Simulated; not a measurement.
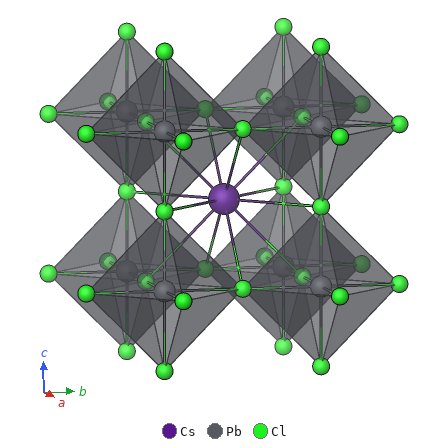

System: CsPbCl₃, space group Pm-3m (No. 221). The picture shows the cell.

The given structure:
```
CELL_PARAMETERS angstrom
3.97321 2.29393 3.24380
-3.97321 2.29393 3.24380
0.00000 -4.58786 3.24380
ATOMIC_POSITIONS crystal
Cs 0.50000 0.50000 0.50000
Pb 0.00000 0.00000 0.00000
Cl 0.50000 0.00017 0.99983
Cl 0.00017 0.99983 0.50000
Cl 0.99983 0.50000 0.00017
```

Calculation: deformation of a crystal at fixed volume, lengths along the axis scaled against those across it, fractional coordinates fixed, by plane-wave density functional theory with PAW datasets, free energies less that of the undisturbed cell; scalar-relativistic. Level: PBEsol, no spin polarisation.

- wave cutoff: 420 eV
- k mesh: 6×6×6
- occupations: Gaussian
- smearing width: 0.05 eV
- k shift: (0, 0, 0) (mesh steps)
- start: relaxed
- path: axial
- axis direction: (0, 0, 1) (Cartesian unit vector)

Predict the energy change against relative axial ratio. The relative axial ratio takes the values 0.85, 0.92, 0.96, 1.00, 1.05, 1.10, 1.20.

The energy change is 19.80 meV/atom at relative axial ratio 0.85 and 23.71 meV/atom at 1.20; the lowest computed point is at relative axial ratio 1.00 (0.00 meV/atom).

```
axial ratio relative to the start  energy change (meV/atom)
                             0.85                     19.80
                             0.92                      4.99
                             0.96                      1.18
                             1.00                      0.00
                             1.05                      1.64
                             1.10                      6.28
                             1.20                     23.71
```

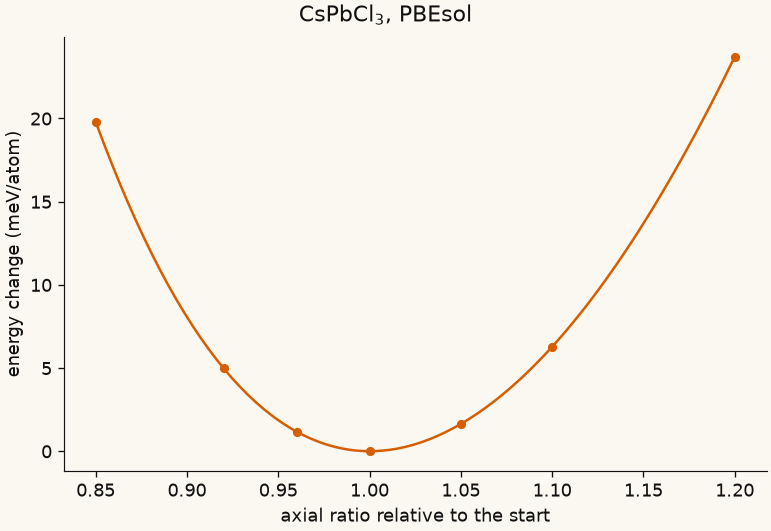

Caveats: the atomic fractions, and in a volume scan the shape, are frozen while scaling, which makes layered, chain and framework solids too stiff.

Timing: 7 of the runs behind this (PBEsol single point; inputs of 5 atoms) took 25 to 45 s of wall time each (median 26 s), on one thread of Intel Xeon at 2.5 GHz (Skylake/Cascade Lake). Launch command: `dft run input.yaml --threads 1 --pin off --max-ram 2560MiB --backend cpu --events-out ev --progress --plain --runs-dir out`. The hosts were shared, and the program was a development build.
